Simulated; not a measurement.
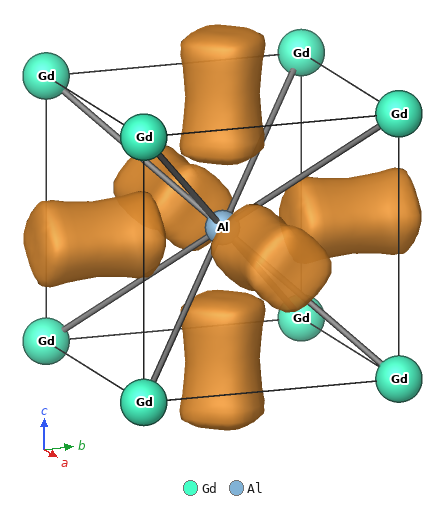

Figure 1: GdAl. Isosurface of the electron localisation function at 0.7 (orange), seen slightly off an axis. Core shells and regions of very low density are left out. Sticks mark near contacts.

Space group Pm-3m; a cell that goes back to a database of computed crystals (as listed there, or changed since), not necessarily the ambient phase; computed pressure about 21 GPa in this cell; spin-polarised.

Computed with an electronic-structure code, DFT, r2SCAN, PAW with the program's default frozen-core files, scalar-relativistic.

In a PAW calculation such maps are meaningful between the atoms, not at the nuclei.

Question: What do the ELF domains correspond to?

Answer: At this value the surface marks out three pockets between the atoms, centred on no nucleus (multi-centre or interstitial), counted in one cell of 2 atoms. Regions shared between cells count once. Profiles from the grid: Gd–Al (2.92 Å): the ELF peaks at about 0.55 in the valence shell of Al, 1.0 Å from its nucleus, and drops to about 0.10 between the two atoms; no localised pair shows between them.

Question: Which magnetic arrangement did the calculation end in?

Answer: Parallel moments, as they must be, since the calculation's own cell holds one magnetic site; site moments Gd: +7.1 μB in one cell of 2 atoms, with smaller moments on Al (up to −0.07 μB).

Timing: the run behind this (2 atoms in its input) took 13 s of wall time on one thread of Arm Neoverse V1, with a peak memory of 0.43 GiB. Command: `dft run input.yaml --threads 1 --pin off --max-ram 3072MiB --backend cpu --events-out ev --progress --plain --runs-dir out`. The host was shared, so the time is rough. The program was a development build.
